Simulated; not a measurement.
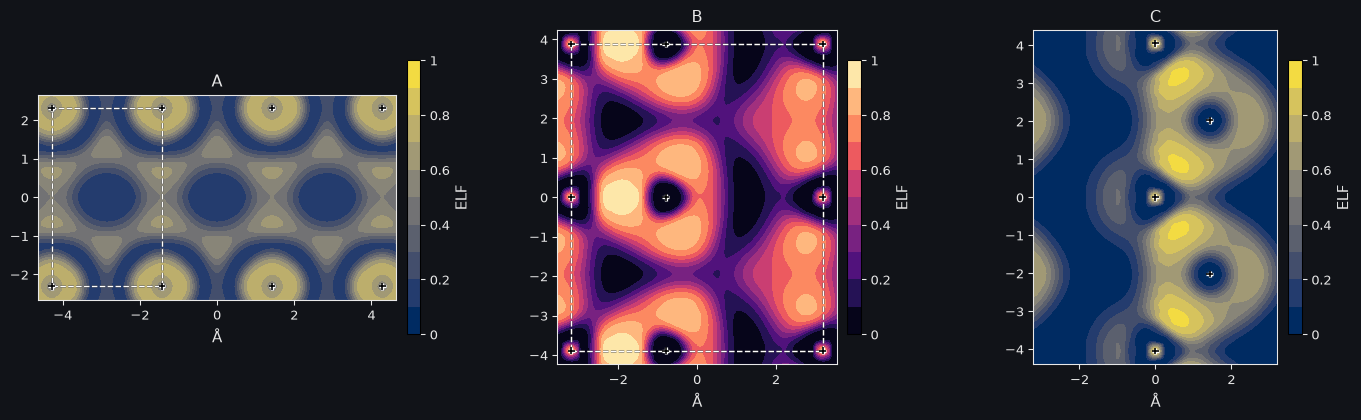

The ELF of 3 systems, each on a plane through atoms (crosses mark nuclei in the plane).

The calculation used an electronic-structure code, DFT PBE, scalar-relativistic, plane waves, PAW.

System 1: AlAs, the (001) plane of the calculation cell. Space group F-43m; PAW files of the earlier set (soft_1).

```xyz
12
Lattice="5.7274 0.0000 0.0000 0.0000 2.8637 -2.8637 0.0000 8.5911 8.5911" Properties=species:S:1:pos:R:3 pbc="T T T"
Al    0.0000    2.8637    2.8637
Al    2.8637    5.7274    2.8637
Al    0.0000    5.7274    5.7274
Al    2.8637    8.5910    5.7273
Al    0.0000    0.0000    0.0000
Al    2.8637    2.8637    0.0000
As    4.2955    4.2955    4.2955
As    1.4318    7.1592    4.2956
As    4.2955    7.1592    7.1592
As    1.4318    1.4318   -1.4318
As    4.2955    1.4319    1.4319
As    1.4318    4.2955    1.4318
```

System 2: Ti, the (001) plane of the conventional cell. Space group Amm2; a point of a scan over the structure, not its minimum; a structure from a database of computed crystals, not necessarily the ambient phase; changed on purpose from its base cell (mode 6 frozen in at -0.226 Å, equal normal strain along x, y and z +0.0083); not relaxed (largest force 1.5 eV/Å); computed without spin polarisation; PAW files of the earlier set (soft_1).

```
Ti
1.0
     0.00000    0.00000    2.85527
     4.61711    0.00000    0.00000
     0.00000    7.99706    0.00000
Ti
6
Direct
  0.00000 0.50000 0.47151
  0.00000 0.00000 0.97151
  0.50000 0.00000 0.34758
  0.50000 0.50000 0.84758
  0.50000 0.50000 0.18091
  0.50000 0.00000 0.68091
```

System 3: AlP, the (101) plane of the calculation cell. Space group P6₃mc; a structure from a database of computed crystals, not necessarily the ambient phase; PAW files of the earlier set (soft_1).

### Which map belongs to which system?

Panel A is system 2, Ti: the plane holds Ti. Ti–Ti (2.86 Å): the ELF is about 0.25 at the midpoint: no shared electron pair shows on this line. Panel B is system 3, AlP: the plane holds Al and P. Al–P (2.39 Å): the ELF peaks at about 1 between the atoms (a shared electron pair). Panel C is system 1, AlAs: the plane holds Al and As. Al–As (2.48 Å): the ELF peaks at about 0.95 between the atoms; localised, covalent bonding.

Time and hardware: 3 timed runs behind this (PBE single point; inputs of 3 to 12 atoms) needed 22 to 73 s of wall time each, on 2 threads of Arm Neoverse N1. Launch command: `dft run input.yaml --threads 2 --pin off --max-ram 4096MiB --backend cpu --events-out ev --progress --plain --runs-dir out`. The hosts were shared, so the times are rough. The program was a development build.
